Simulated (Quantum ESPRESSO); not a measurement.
# CdS (P1) in Quantum ESPRESSO: reference runs

Aim: a first look at CdS with PBE, on the cell as given.

Program: Quantum ESPRESSO 7.5. These are calculated values, not measurements. Logs are shortened: lines on timing, memory, paths and dates and some standing lists are left out, and cuts for length are marked.

## 1. The structure

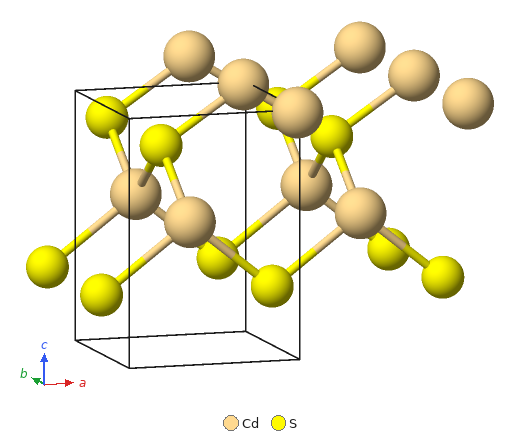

The structure, seen slightly off an axis (cadmium orange, sulfur yellow).

## 2. Single point, PBE

Input file pw.in:

```
&CONTROL
  calculation = 'scf'
  prefix = 'pwscf'
  outdir = './tmp'
  pseudo_dir = './pseudo'
  tprnfor = .true.
  tstress = .true.
  disk_io = 'nowf'
/
&SYSTEM
  ibrav = 0
  nat = 4
  ntyp = 2
  ecutwfc = 60
  ecutrho = 480
  nbnd = 26
  occupations = 'smearing'
  smearing = 'fd'
  degauss = 0.00367493
/
&ELECTRONS
  conv_thr = 8d-10
  electron_maxstep = 120
  mixing_beta = 0.5
/
ATOMIC_SPECIES
Cd   112.4140 Cd.pbe-dn-rrkjus_psl.0.3.1.UPF
S     32.0600 s_pbe_v1.4.uspp.F.UPF
CELL_PARAMETERS angstrom
   0.0000000000   -2.9100000000   -2.9100000000
   0.0000000000    2.9100000000   -2.9100000000
   5.8200000000    0.0000000000    0.0000000000
ATOMIC_POSITIONS crystal
Cd     0.5150770400    0.5027829900    0.5104239100
Cd     0.9849229600    0.9972170100    0.9895760900
S      0.9993575300    0.5100543900    0.2362772000
S      0.5006424700    0.9899456100    0.7637228000
K_POINTS automatic
7 7 5 0 0 0
```

Potentials or basis: SSSP 1.3 efficiency PBE.

Command:

```sh
$ OMP_NUM_THREADS=1 pw.x -in pw.in > pw.out
```

pw.out:

```text
This program is part of the open-source Quantum ESPRESSO suite
     for quantum simulation of materials; please cite
         "P. Giannozzi et al., J. Phys.:Condens. Matter 21 395502 (2009);
         "P. Giannozzi et al., J. Phys.:Condens. Matter 29 465901 (2017);
         "P. Giannozzi et al., J. Chem. Phys. 152 154105 (2020);
     in publications or presentations arising from this work. More details at

     file Cd.pbe-dn-rrkjus_psl.0.3.1.UPF: wavefunction(s)  4D renormalized

     G-vector sticks info
     --------------------
     sticks:   dense  smooth     PW     G-vecs:    dense   smooth      PW
     Sum        2313    1153    333               118125    41751    6393

     Using Slab Decomposition

     bravais-lattice index     =            0
     lattice parameter (alat)  =       7.7769  a.u.
     unit-cell volume          =     665.1745 (a.u.)^3
     number of atoms/cell      =            4
     number of atomic types    =            2
     number of electrons       =        36.00
     number of Kohn-Sham states=           26
     kinetic-energy cutoff     =      60.0000  Ry
     charge density cutoff     =     480.0000  Ry
     scf convergence threshold =      8.0E-10
     mixing beta               =       0.5000
     number of iterations used =            8  plain     mixing
     Exchange-correlation=  SLA  PW   PBX  PBC
                           (   1   4   3   4   0   0   0)

     celldm(1)=   7.776906  celldm(2)=   0.000000  celldm(3)=   0.000000
     celldm(4)=   0.000000  celldm(5)=   0.000000  celldm(6)=   0.000000

     crystal axes: (cart. coord. in units of alat)
               a(1) = (   0.000000  -0.707107  -0.707107 )
               a(2) = (   0.000000   0.707107  -0.707107 )
               a(3) = (   1.414214   0.000000   0.000000 )

     reciprocal axes: (cart. coord. in units 2 pi/alat)
               b(1) = (  0.000000 -0.707107 -0.707107 )
               b(2) = (  0.000000  0.707107 -0.707107 )
               b(3) = (  0.707107  0.000000  0.000000 )

     PseudoPot. # 1 for Cd read from file:
     Cd.pbe-dn-rrkjus_psl.0.3.1.UPF
     Pseudo is Ultrasoft + core correction, Zval = 12.0
     Generated using "atomic" code by A. Dal Corso  v.5.0.99 svn rev. 10869
     Using radial grid of 1239 points,  6 beta functions with:
                l(1) =   0
                l(2) =   0
                l(3) =   1
                l(4) =   1
                l(5) =   2
                l(6) =   2
     Q(r) pseudized with 0 coefficients

     PseudoPot. # 2 for S  read from file:
     s_pbe_v1.4.uspp.F.UPF
     Pseudo is Ultrasoft + core correction, Zval =  6.0
     Generated by new atomic code, or converted to UPF format
     Using radial grid of  907 points,  6 beta functions with:
                l(1) =   0
                l(2) =   0
                l(3) =   1
                l(4) =   1
                l(5) =   2
                l(6) =   2
     Q(r) pseudized with  8 coefficients,  rinner =    1.300   1.300   1.300
                                                       1.300   1.300

     atomic species   valence    mass     pseudopotential
     Cd               12.00   112.41400     Cd( 1.00)
     S                 6.00    32.06000     S ( 1.00)

     No symmetry found

   Cartesian axes

     site n.     atom                  positions (alat units)
         1        Cd     tau(   1) = (   0.7218484  -0.0086932  -0.7197357  )
         2        Cd     tau(   2) = (   1.3994719   0.0086932  -1.4015846  )
         3        S      tau(   3) = (   0.3341464  -0.3459896  -1.0673154  )
         4        S      tau(   4) = (   1.0800671   0.3459896  -1.0540049  )

     number of k points=   123  Fermi-Dirac smearing, width (Ry)=  0.0037

     Number of k-points >= 100: set verbosity='high' to print them.

     Dense  grid:   118125 G-vectors     FFT dimensions: (  60,  60,  80)

     Smooth grid:    41751 G-vectors     FFT dimensions: (  40,  40,  60)

     Initial potential from superposition of free atoms

     starting charge      35.9902, renormalised to      36.0000
     Starting wfcs are   26 randomized atomic wfcs

     Self-consistent Calculation

     iteration #  1     ecut=    60.00 Ry     beta= 0.50
     Davidson diagonalization with overlap
     ethr =  1.00E-02,  avg # of iterations =  5.4

     Threshold (ethr) on eigenvalues was too large:
     Diagonalizing with lowered threshold

     Davidson diagonalization with overlap
     ethr =  4.72E-04,  avg # of iterations =  2.3

     total energy              =    -292.83006505 Ry
     estimated scf accuracy    <       0.16941133 Ry

     iteration #  2     ecut=    60.00 Ry     beta= 0.50
     Davidson diagonalization with overlap
     ethr =  4.71E-04,  avg # of iterations =  2.0

     total energy              =    -292.86450242 Ry
     estimated scf accuracy    <       0.00755886 Ry

     iteration #  3     ecut=    60.00 Ry     beta= 0.50
     Davidson diagonalization with overlap
     c_bands:  1 eigenvalues not converged
     ethr =  2.10E-05,  avg # of iterations =  6.4

     total energy              =    -292.86548941 Ry
     estimated scf accuracy    <       0.00179889 Ry

     iteration #  4     ecut=    60.00 Ry     beta= 0.50
     Davidson diagonalization with overlap
     ethr =  5.00E-06,  avg # of iterations =  3.5

     total energy              =    -292.86577417 Ry
     estimated scf accuracy    <       0.00036118 Ry

     iteration #  5     ecut=    60.00 Ry     beta= 0.50
     Davidson diagonalization with overlap
     ethr =  1.00E-06,  avg # of iterations =  2.3

     total energy              =    -292.86583119 Ry
     estimated scf accuracy    <       0.00002451 Ry

     iteration #  6     ecut=    60.00 Ry     beta= 0.50
     Davidson diagonalization with overlap
     ethr =  6.81E-08,  avg # of iterations =  4.3

     total energy              =    -292.86584568 Ry
     estimated scf accuracy    <       0.00000212 Ry

     iteration #  7     ecut=    60.00 Ry     beta= 0.50
     Davidson diagonalization with overlap
     ethr =  5.89E-09,  avg # of iterations =  3.4

     total energy              =    -292.86584639 Ry
     estimated scf accuracy    <       0.00000033 Ry

     iteration #  8     ecut=    60.00 Ry     beta= 0.50
     Davidson diagonalization with overlap
     ethr =  9.30E-10,  avg # of iterations =  3.6

     total energy              =    -292.86584651 Ry
     estimated scf accuracy    <       0.00000005 Ry

     iteration #  9     ecut=    60.00 Ry     beta= 0.50
     Davidson diagonalization with overlap
     ethr =  1.47E-10,  avg # of iterations =  2.6

     total energy              =    -292.86584653 Ry
     estimated scf accuracy    <          3.8E-09 Ry

     iteration # 10     ecut=    60.00 Ry     beta= 0.50
     Davidson diagonalization with overlap
     ethr =  1.06E-11,  avg # of iterations =  4.0

     total energy              =    -292.86584653 Ry
     estimated scf accuracy    <          9.3E-10 Ry

     iteration # 11     ecut=    60.00 Ry     beta= 0.50
     Davidson diagonalization with overlap
     ethr =  2.59E-12,  avg # of iterations =  2.2

     End of self-consistent calculation

     Number of k-points >= 100: set verbosity='high' to print the bands.

     the Fermi energy is     6.1134 ev

!    total energy              =    -292.86584653 Ry
     estimated scf accuracy    <          1.7E-11 Ry
     smearing contrib. (-TS)   =      -0.00000003 Ry
     internal energy E=F+TS    =    -292.86584650 Ry

     The total energy is F=E-TS. E is the sum of the following terms:
     one-electron contribution =     -96.08099191 Ry
     hartree contribution      =      76.79204114 Ry
     xc contribution           =    -102.79274045 Ry
     ewald contribution        =    -170.78415529 Ry

     convergence has been achieved in  11 iterations

     Forces acting on atoms (cartesian axes, Ry/au):

     atom    1 type  1   force =    -0.02039257   -0.00190178    0.01285060
     atom    2 type  1   force =     0.02461643   -0.00533149   -0.02406413
     atom    3 type  2   force =     0.02979474   -0.01904984    0.00533960
     atom    4 type  2   force =    -0.03401859    0.02628311    0.00587393

     Total force =     0.070426     Total SCF correction =     0.000006

     Computing stress (Cartesian axis) and pressure

          total   stress  (Ry/bohr**3)                   (kbar)     P=       39.09
   0.00024795  -0.00004175  -0.00003362           36.47       -6.14       -4.95
  -0.00004175   0.00027816   0.00003183           -6.14       40.92        4.68
  -0.00003362   0.00003183   0.00027115           -4.95        4.68       39.89

=------------------------------------------------------------------------------=
   JOB DONE.
=------------------------------------------------------------------------------=
```

Wall time 6.3 min (1 thread of Intel Xeon Platinum 8175M at 2.50GHz (Skylake/Cascade Lake), shared host); peak memory 0.7 GiB.

What came out:

* Free energy: -3984.6428 eV
* Pressure: 3.9 GPa
* Largest force: 1.116 eV/Å
* Band gap on the k mesh: 1.08 eV, direct

Forces in eV/Å, atoms in the order of the input:
```
Cd  -0.524 -0.049  0.330
Cd   0.633 -0.137 -0.619
S    0.766 -0.490  0.137
S   -0.875  0.676  0.151
```

Caveat: forces of over 1 eV/Å show positions far from the minimum, so gaps and moduli don't describe the material at rest. Expect the measured gap to be larger: semilocal functionals such as PBE lack the derivative discontinuity.
